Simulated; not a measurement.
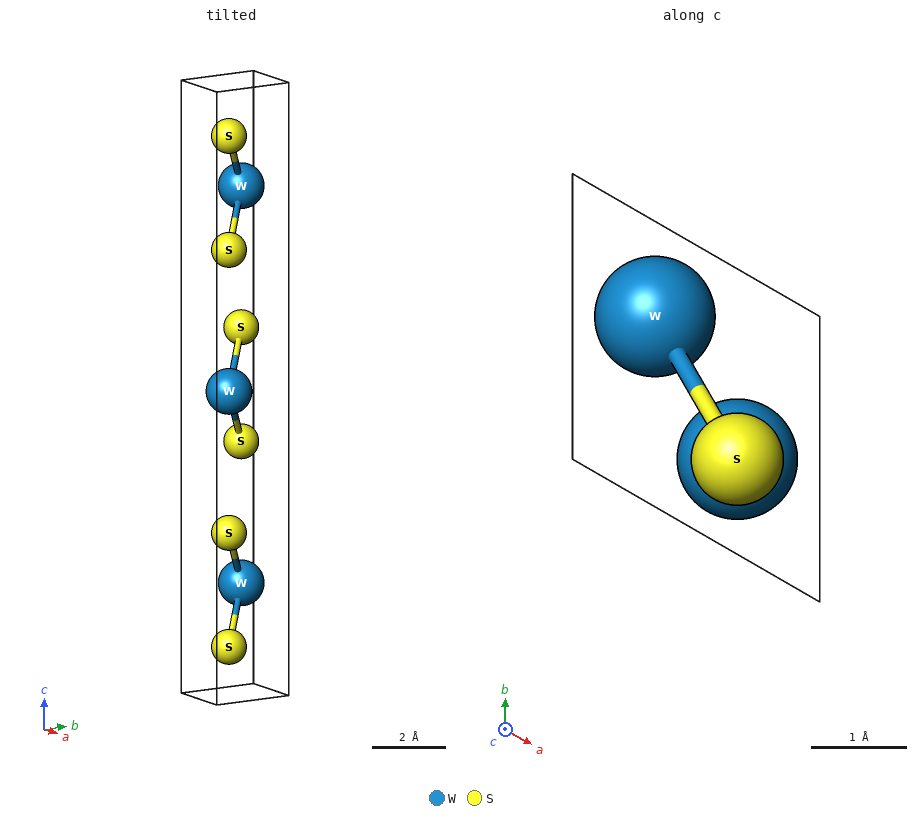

Structure drawing (ball-and-stick), viewed slightly off an axis and along the c axis. The parallelepiped is the conventional unit cell.

Bonds shown: S–W up to 2.95 Å (cut-off distances).

**Find the formula by counting the atoms in the cell.**

WS2. The cell holds 3 W, 6 S, counting shared atoms by their share.

**What are the crystal system and the lattice centring?**

Primitive hexagonal.

**Space group?**

P-6m2 (No. 187), with W on 1f, W on 2h, S on 2i, S on 2i and S on 2h.

**Describe the bonded network.**

The contacts within bonding distance build WS2 layers parallel to (001).

Provenance: a structure listed in the Materials Project. Earlier steps of the study may have refined or changed the cell and positions. An electronic-structure calculation with the program was run on it.

At this level of theory the cell isn't at rest (compressed, at 30 GPa), so its distances can differ from those at equilibrium, the more so the softer the solid.

The run behind this (9 atoms in its input, 3 SCF iterations) needed 42 s (wall time) on 2 threads of virtual AMD Turin (Zen 5), with a peak memory of 0.75 GiB. The host was shared with other jobs. The program was a development build.
